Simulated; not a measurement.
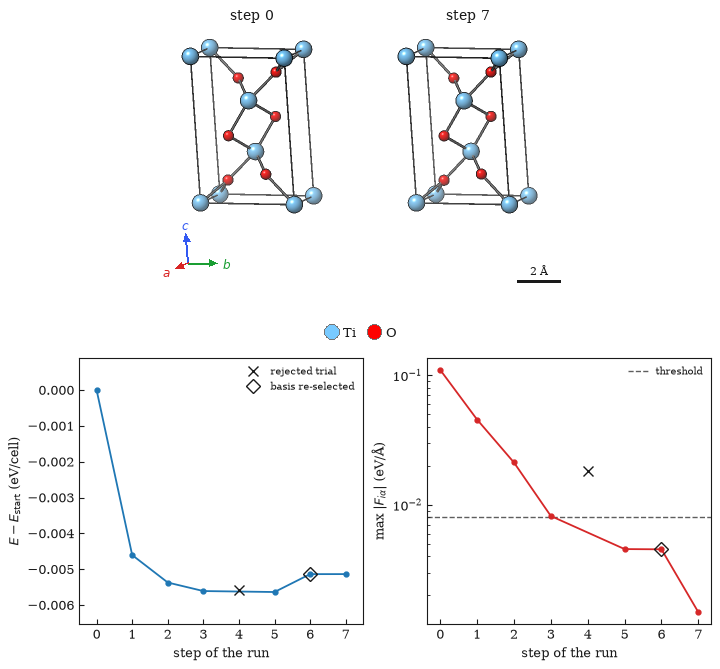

First and last geometry of a relaxation of crystalline TiO2 (set up in P-1), with the history of the run. A ball-and-stick model of the cell of the calculation, seen slightly off an axis.

Case: uniaxial strain along c of +2.0 %; a, b and atoms relaxed.

Theory: DFT r2SCAN+U, scalar-relativistic, plane waves, PAW. (plane-wave cutoff 500 eV; k-point mesh 8 × 6 × 8; occupations gaussian; smearing width 0.02 eV; U Ti 4.0 eV; no spin polarisation; cell relaxed at fixed c, angles; force threshold 0.008 eV/Å; at most 40 steps)

Question: Did the run converge, and what did it change?

Answer: The run was cut off at its time limit before it had confirmed the relaxation, so the last structure need not be the relaxed one. The largest moves relative to the cell, 0.015 Å, are those of O atoms. Largest moves by element: O 0.015 Å, Ti 0.006 Å. The drawn cell changes as follows: a 2.989 → 2.993 Å (+0.2 %), b 4.678 → 4.635 Å (−0.9 %), c unchanged at 7.414 Å; the volume changes by −0.8 %. Among the contacts that change: Ti–Ti 3.070 → 3.059 Å, O–Ti 1.966 → 1.959 Å, O–Ti 1.986 → 1.979 Å, Ti–Ti 2.989 → 2.993 Å. The space group stays P-1 (No. 2). The energy falls by 5.1 meV per cell of the calculation in 5 accepted moves (7 points after the start). The largest force component goes from 0.11 to 0.0015 eV/Å. The pressure goes from −2.36 to −1.25 GPa. The line search rejected the trial step at point 4 of the run, counted from 0. At 1 point the geometry stayed and the basis and grid were re-selected for the new cell (energy shift of 0.5 meV per cell of the calculation at most each time). Cost: 7 min on 2 threads of Oxide Virtual Turin-like Processor (Zen 5), on a shared host, peak memory 2.1 GiB.
